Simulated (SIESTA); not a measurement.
## GaAs: 7 runs along one coordinate

System: GaAs (Imm2, 2 atoms in the cell).
Method: Kohn-Sham DFT of a periodic cell, PBEsol, PseudoDojo 0.4 standard, converted to PSML, no spin polarisation (SIESTA 5.4.2).

The 7 runs differ only in the geometry, by an even scaling of the cell at fixed fractional positions. The structure derives from a Materials Project entry.

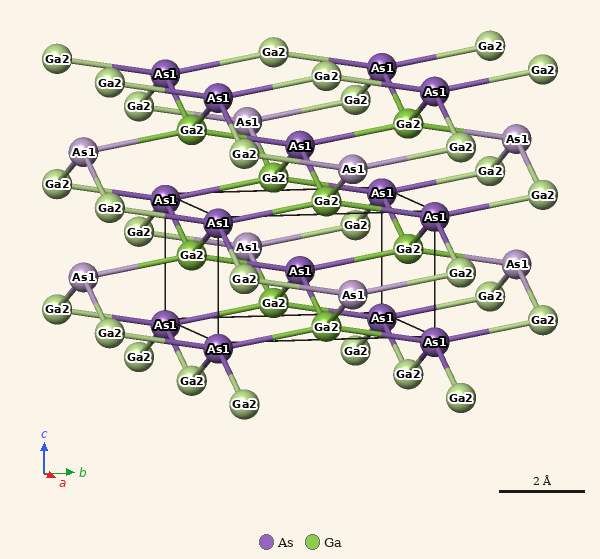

Figure 1. The structure of run 4 (ball-and-stick view of the cell 2 times as large as that of the calculation, set on its symmetry axes, repeated 1 × 1 × 2, seen slightly off an axis; neighbours outside the cell are drawn fainter; atoms are numbered from 1 in the order of the input). An atom can appear more than once, as a periodic image.

### Input of run 4
```
SystemName                      GaAs
SystemLabel                     GaAs
NumberOfSpecies                 2
NumberOfAtoms                   2
%block ChemicalSpeciesLabel
  1  33 As
  2  31 Ga
%endblock ChemicalSpeciesLabel

LatticeConstant                 1.0 Ang
%block LatticeVectors
    -2.4780500000     2.6317040000     1.4848330000
     2.4780500000    -2.6317040000     1.4848330000
     2.4780500000     2.6317040000    -1.4848330000
%endblock LatticeVectors
AtomicCoordinatesFormat         Fractional
%block AtomicCoordinatesAndAtomicSpecies
     0.9524160000     0.9524160000     0.0000000000  1  As
     0.6020630000     0.1020630000     0.5000000000  2  Ga
%endblock AtomicCoordinatesAndAtomicSpecies

%block kgrid.MonkhorstPack
   10   0   0  0.0
    0  10   0  0.0
    0   0  10  0.0
%endblock kgrid.MonkhorstPack
XC.Functional                   GGA
XC.Authors                      PBEsol
PAO.BasisSize                   DZP
PAO.EnergyShift                 0.003 Ry
Mesh.Cutoff                     800 Ry
OccupationFunction              FD
ElectronicTemperature           0.05 eV
MaxSCFIterations                120
SCF.MustConverge                false
SCF.Mixer.Method                Pulay
SCF.Mixer.Weight                0.25
SCF.Mixer.History               8
SCF.DM.Tolerance                5.0e-05
SCF.H.Tolerance                 1.0e-03 eV
WriteForces                     true
Charge.Mulliken                 end
%block PAO.Basis
  As 4
  n=4 0 2
    5.501 0.000
  n=4 1 2
    7.312 0.000
  n=3 2 2
    2.890 0.000
  n=4 2 1
    7.312
  Ga 4
  n=4 0 2
    6.562 0.000
  n=4 1 2
    9.354 0.000
  n=3 2 2
    3.582 0.000
  n=4 2 1
    9.354
%endblock PAO.Basis
```

Command:
```bash
siesta < GaAs.fdf > GaAs.out 2>&1
```

Lattice vectors (Å) and fractional positions of run 4:
```
  -2.478050    2.631704    1.484833
   2.478050   -2.631704    1.484833
   2.478050    2.631704   -1.484833
As  0.952416  0.952416 -0.000000
Ga  0.602063  0.102063  0.500000
```

Run 2 differs from it as follows:
```diff
-    -2.4780500000     2.6317040000     1.4848330000
-     2.4780500000    -2.6317040000     1.4848330000
-     2.4780500000     2.6317040000    -1.4848330000
+    -2.4445587323     2.5961360723     1.4647652292
+     2.4445587323    -2.5961360723     1.4647652292
+     2.4445587323     2.5961360723    -1.4647652292
```

### Results, with one run withheld

| run | volume per atom (Å³) | free energy per atom, from the lowest run given (meV) | pressure (GPa) |
| --- | --- | --- | --- |
| 1 | 18.205 | 1.69 | 1.95 |
| 2 | 18.592 | ? | ? |
| 3 | 18.979 | 0.00 | −1.18 |
| 4 | 19.367 | 4.49 | −2.50 |
| 5 | 19.754 | 12.03 | −3.70 |
| 6 | 20.141 | 22.28 | −4.74 |
| 7 | 20.529 | 34.89 | −5.67 |

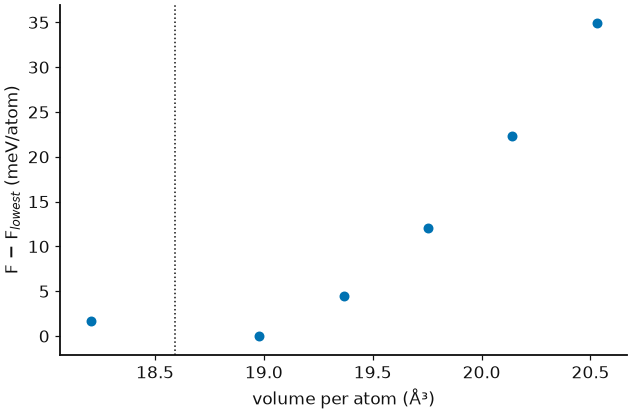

Figure 2. Free energy per atom of the runs given; the dotted line marks run 2.

Estimate the energy of run 2 from the others.

A cubic polynomial in V^(−2/3) (the Birch–Murnaghan form), fitted to the 6 runs given, misses them by at most 0.02 meV per atom. With x = V^(−2/3) − 0.13817 Å⁻², it reads F = 6.2381 − 3757.8 x + 4.7109e+05 x² + 1.4219e+06 x³ (meV per atom). At run 2 it gives −1.09 meV per atom, and the run itself gives −1.04. The slope of the fit gives a pressure −dF/dV of 0.32 GPa there, and the run prints 0.35 GPa. The fit has its minimum at 18.671 Å³ per atom, where V d²F/dV² gives 75.1 GPa. Cell shape and fractional positions are held, so this is the stiffness under even scaling; the relaxed bulk modulus wasn't computed.

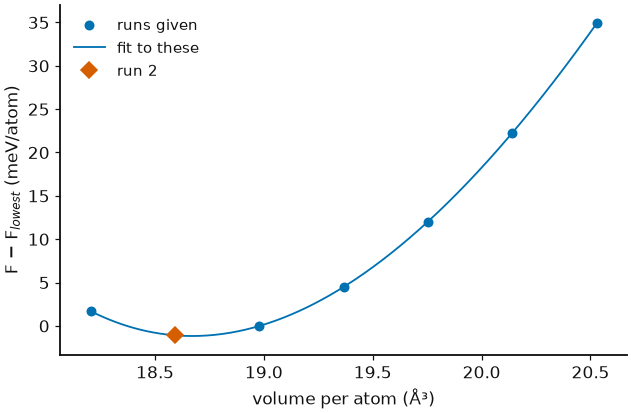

Figure 3. The fit and the withheld run.

### Some lines of the output (run 2)
```
[...]
outcell: Cell volume (Ang**3)        :     37.1840
stepf: Fermi-Dirac step function
siesta: Etot    =     -4959.422191
siesta: FreeEng =     -4959.431033
        iscf     Eharris(eV)        E_KS(eV)     FreeEng(eV)     dDmax    Ef(eV) dHmax(eV)
siesta: E_KS(eV) =            -4959.5475
siesta: E_KS - E_eggbox =     -4959.5475
siesta: Etot    =     -4959.547498
siesta: FreeEng =     -4959.556860
siesta:         Fermi =      -4.791113
siesta: Cell volume =         37.183986 Ang**3
    Orbital volume contribution        =           2.682094 eV
```

Notes: Points of doubt noted for this run: mulliken charges of long orbitals. With a small basis of atomic orbitals these values can differ much from converged plane-wave results.

Cost: 7 timed runs behind this (PBEsol single point; inputs of 2 atoms) took 4.4 to 5.1 min of wall time each (median 4.9 min), on one thread of Intel Xeon Platinum 8175M (Skylake/Cascade Lake). Launch command of the longest: `siesta GaAs.fdf > GaAs.out 2>&1`. The hosts were shared with other jobs.
